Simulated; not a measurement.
System: zincblende AgI, space group F-43m, 2 atoms in the primitive cell, in a cell relaxed beforehand; cubic a = 6.348 Å. Here the cell is stretched along z by ±0.5 %, with x and y held, and the atoms are carried along without relaxing. Computed with an electronic-structure code: LDA, built-in PAW set, spin-orbit coupling, no magnetisation, 6×6×6 k mesh, 420 eV cutoff.

Unstrained, the conduction levels that are followed lie 0.82 eV (Γ), 2.27 eV (L) and 2.99 eV (X) above the valence top at Γ.

### How will the band edges respond?

For each 1 % of strain: −1 meV at Γ, +6 meV at L, +49 meV at X [001] and +17 meV at X [100]/[010]. For the X levels E[001] − E[100] = Ξu (εzz − εxx), and the splitting is +33 meV for 1 %, so Ξu = 3.3 eV. The fourfold valence top splits at 14 meV for each 1 % of strain, into two pairs, which gives |b| = 0.70 eV from a splitting of 2|b| (εzz − εxx).

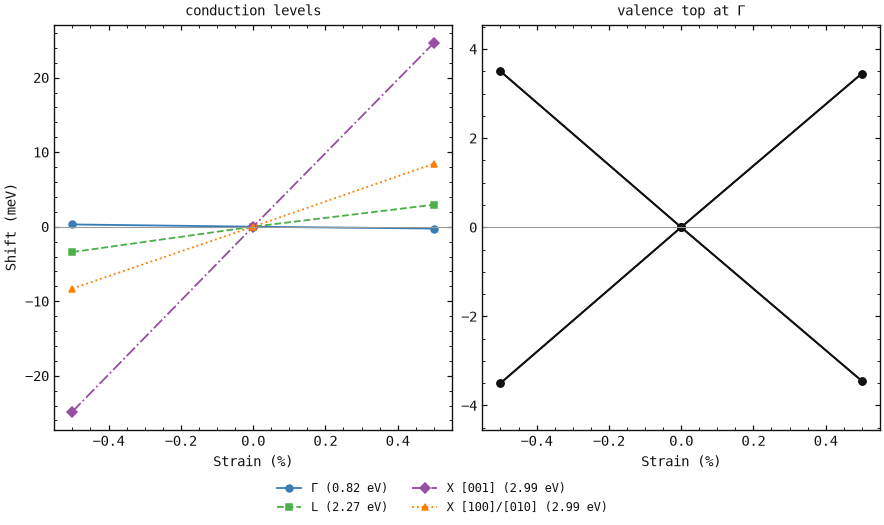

Shifts of the lowest conduction level at the points named, against the centre of the valence top at Γ (unstrained energies in the legend), and the splitting of that top about its centre. Directions are on the cubic axes.

The PAW data sets were made with another functional. LDA, GGA and most meta-GGA functionals understate gaps.

Run times: 3 timed runs behind this (inputs of 2 atoms) needed 8.1 to 14 s of wall time each, on one thread of Intel Xeon 6975P-C (Granite Rapids). Launch command: `dft run input.yaml --threads 1 --pin off --max-ram 3072MiB --backend cpu --events-out ev --progress --plain --runs-dir out`. The hosts were shared with other jobs. The program was a development build.
